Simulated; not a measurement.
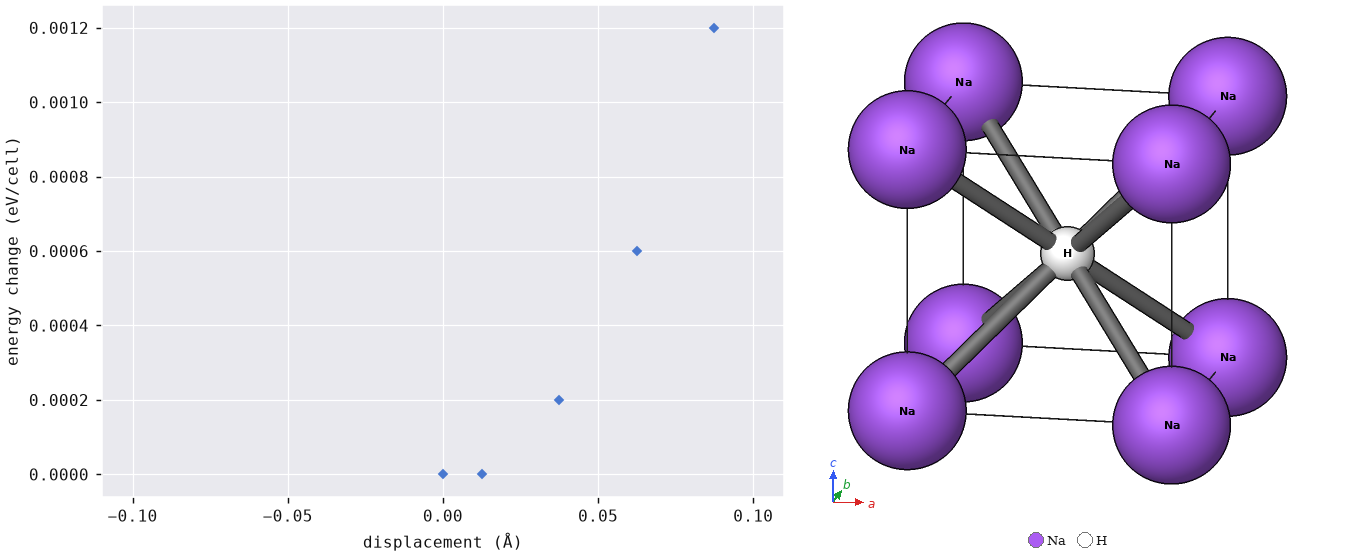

The figure shows the energy change against displacement for NaH, space group Pm-3m (No. 221). The cell is drawn beside the plot.

The given structure:
```yaml
crystal:
  lattice:
    - [2.95512, 0.00000, 0.00000]
    - [0.00000, 2.95512, 0.00000]
    - [0.00000, 0.00000, 2.95512]
  atoms:
    - { symbol: Na, position: [0.00000, 0.00000, 0.00000] }
    - { symbol: H, position: [0.50000, 0.50000, 0.50000] }
```

Method: all atoms of one element of a crystal moved along a line, all else fixed, by plane-wave density functional theory with PAW datasets, free energies less that of the undisturbed cell; scalar-relativistic. Level: LDA, no spin polarisation.

- wave cutoff: 420 eV
- k mesh: 12×12×12
- occupations: Gaussian
- smearing width: 0.05 eV
- k shift: (0, 0, 0) (mesh steps)
- start: as given
- moved element: H
- direction: (0.7071, −0.7071, 0) (Cartesian unit vector)

The points at displacement −0.075, −0.025, 0.05 and 0.1 follow from computed ones by symmetry.

The points at displacement −0.1000 Å, −0.0750 Å, −0.0500 Å, −0.0250 Å, 0.0250 Å, 0.0500 Å, 0.0750 Å and 0.1000 Å are left out of the plot. What values does the calculation give there?

```csv
displacement (Å),energy change (eV/cell)
-0.1000,0.0016
-0.0750,0.0009
-0.0500,0.0004
-0.0250,0.0001
0.0250,0.0001
0.0500,0.0004
0.0750,0.0009
0.1000,0.0016
```

Limits of the calculation: reference crystal is not relaxed.

Run times: 9 of the runs behind this (LDA single point; inputs of 2 atoms) took 1.3 to 6.2 s of wall time each (median 6 s), on one thread (processor not recorded). Launch command: `dft run input.yaml --threads 1 --pin off --max-ram 1228MiB --backend cpu --events-out ev --progress --plain --runs-dir out`. The program was a development build.
